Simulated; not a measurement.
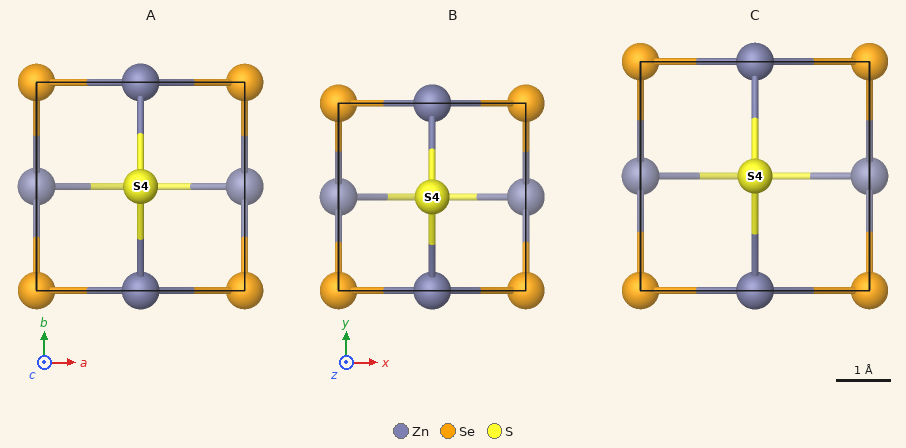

Solid Zn$_{2}$SeS (P-4m2): the cell is strained equally along x and y, with the atoms kept at their fractional coordinates. x, y and z are the Cartesian axes of the input. A ball-and-stick model of the cell of the calculation, seen along the c axis.

Computed with an electronic-structure code, DFT LDA, scalar-relativistic, plane waves, PAW. Set-up: plane-wave cutoff 420 eV; k-point mesh 8 × 8 × 6; occupations gaussian; smearing width 0.05 eV; no spin polarisation. Energies (free energies at the smearing named) are counted from the cell as listed in its source, which wasn't relaxed.

### Rank the frames from lowest to highest energy.

Lowest first: A (the strain 0.00, 0.0 meV/atom), B (the strain −0.10, 143.9 meV/atom), C (the strain 0.10, 243.5 meV/atom). Over the whole scan: the lowest computed point lies at the strain −0.025 (−11.7 meV/atom). The end points stand at 143.9 meV/atom (−0.10) and 243.5 meV/atom (0.10). The unrelaxed reference is under a pressure of −3.6 GPa, which tilts the curve. The distortion keeps the space group P-4m2. At the strain −0.10 the cell of the drawing goes a 3.909 → 3.518 Å, b 3.909 → 3.518 Å.

Time and hardware: 10 of the runs behind this (LDA single point; inputs of 4 atoms) took 5 to 10 s of wall time each (median 7.3 s), on one thread (processor not recorded). The program was a development build.
